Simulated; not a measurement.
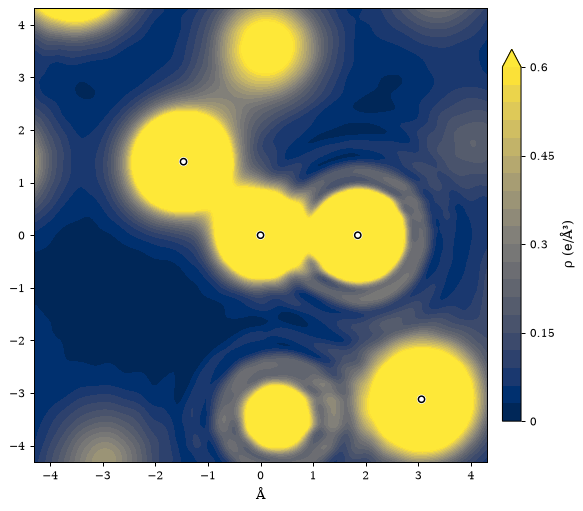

A point defect in Ge3Sb2Te6, in a 44-site supercell (relaxed): valence pseudo-density, on a plane through the defect site (centre) and two of its neighbours; periodic copies of the defect may show near the edges. Circles mark nuclei.

Host space group C2/m; k mesh 1×1×1 (Γ alone, too coarse to place levels well against the band edges), Gaussian smearing of 0.05 eV; spin-polarised. The whole host distorts in the relaxation (its database cell isn't a minimum at this level), so more than the defect changes. The host cell comes from a database of computed structures, not from a measurement. The defect started at one place with small seeded moments; other sites and spin states weren't tried.

Level of theory: DFT PBE, scalar-relativistic, plane waves, PAW.

> Which defect is it: interstitial Li, a germanium vacancy or O on a tellurium site?

O on a tellurium site: the site holds an atom whose density differs from that of its host twins. Counted by group, the number of valence electrons is unchanged (the map also holds any semicore shells that the PAW files keep).

Cost: 3 timed runs behind this (inputs of 44 atoms) took 14 s to 7.3 min of wall time each, on 8 threads of Arm Neoverse N1. Launch command: `dft run input.yaml --threads 8 --pin off --max-ram 16384MiB --backend cpu --events-out ev --progress --plain --runs-dir out`. The machines were shared, and the program was a development build.
